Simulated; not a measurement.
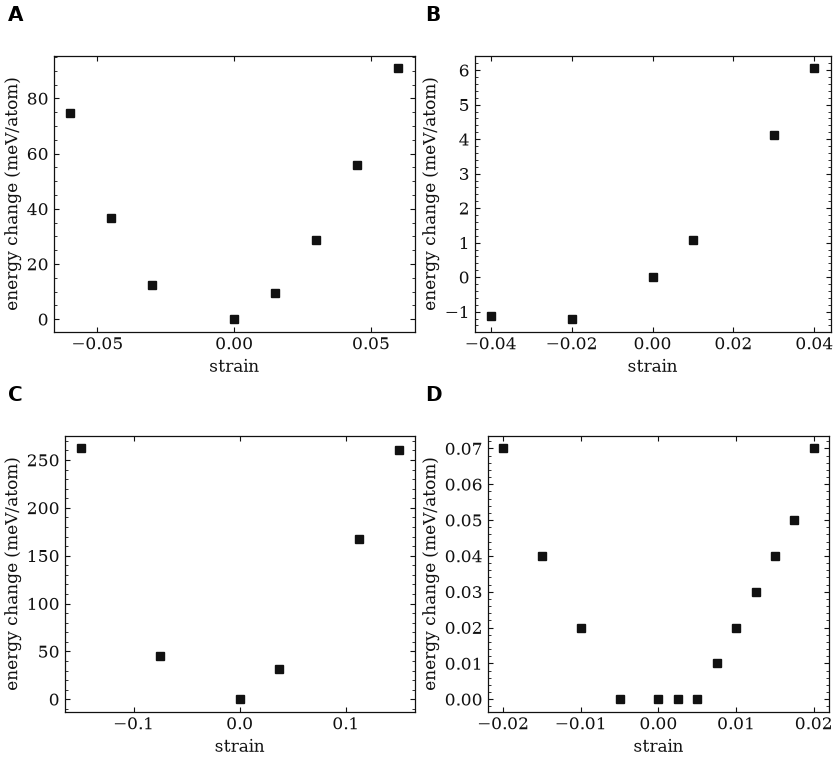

Each panel shows the energy change against strain for one of these solids: KBr, Pm-3m (No. 221), 33.1 Å³/atom, strain pattern [0, 0, 0, 1, 0, 0]; Li, P6_3/mmc (No. 194), 21.3 Å³/atom, strain pattern [0, 1, 0, 0, 0, 0]; Mo, Im-3m (No. 229), 15.5 Å³/atom, strain pattern [1, 0, 0, 0, 0, 0]; TaTi, Cmmm (No. 65), 17.6 Å³/atom, strain pattern [0, 1, 0, 0, 0, 0].

Calculation: homogeneous strain of a crystal along one Voigt pattern with engineering shear, fractional coordinates fixed, by plane-wave density functional theory with PAW datasets, free energies less that of the undisturbed cell, pressure positive in compression; scalar-relativistic. Level: PBEsol, no spin polarisation.

Question: Which panel belongs to which solid?

Answer: A is Mo (energy change from 0.00 meV/atom to 90.83 meV/atom); B is Li (energy change from −1.22 meV/atom to 6.05 meV/atom); C is TaTi (energy change from 0 meV/atom to 262 meV/atom); D is KBr (energy change from 0.00 meV/atom to 0.07 meV/atom).

For KBr, limits of the calculation: reference crystal is not relaxed.

For Li, limits of the calculation: reference crystal is not relaxed.

For Mo, limits of the calculation: reference crystal is not relaxed.

For TaTi, limits of the calculation: no spin polarisation, a magnetic state may lie lower; reference crystal is not relaxed.

Cost: 29 of the runs behind this (PBEsol single point) needed 2 to 34 s of wall time each (median 11 s), on one thread of Arm Neoverse V1 (where recorded). Some hosts were shared, and the program was a development build.
